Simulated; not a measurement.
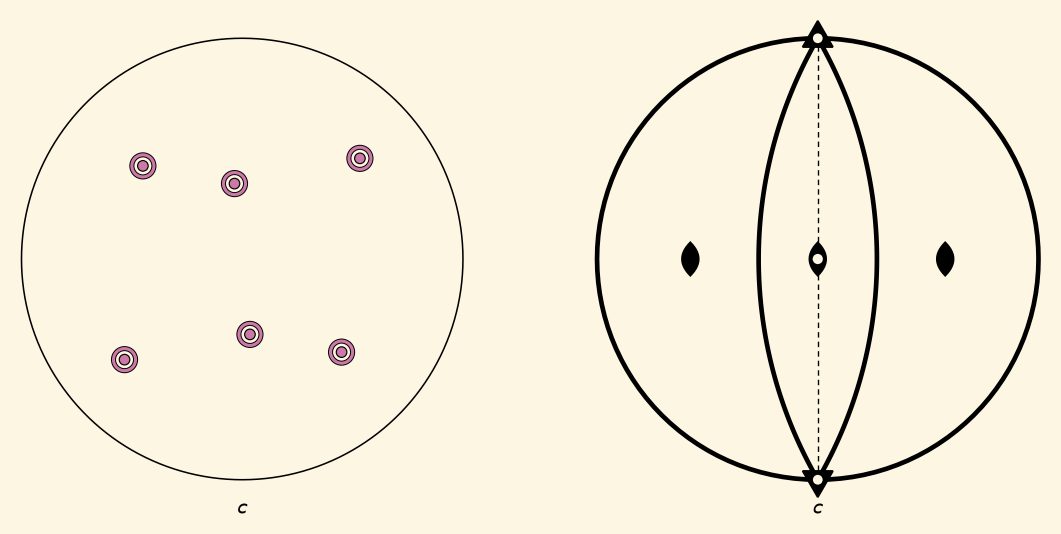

Stereographic projection: filled dots lie in the upper hemisphere, open rings in the lower; heavy lines are mirror planes (a heavy rim: a mirror in the plane of the page); lens, triangle, square and hexagon are 2-, 3-, 4- and 6-fold axes, a lens in an open square is −4, a triangle in an open hexagon −6; thin dashed diameters join the ends of axes that lie in the page; a small open circle marks inversion. The b axis points at the viewer. Left: one general form; right: the symmetry elements. Computed from the symmetry operations of a computed or model structure of composition Sr2N.

**Which point group is this?**

-3m (D3d), order 12, trigonal system: one threefold axis, three twofold axes, three mirror planes, an inversion centre.

**Can such a crystal be piezoelectric, pyroelectric or chiral?**

It is centrosymmetric, so neither piezoelectric nor pyroelectric; it is not chiral.

The PBE+D3(BJ) cell relaxation behind this (3 atoms in its input) took 4.3 min (wall time) on one thread (processor not recorded). The program was a development build.
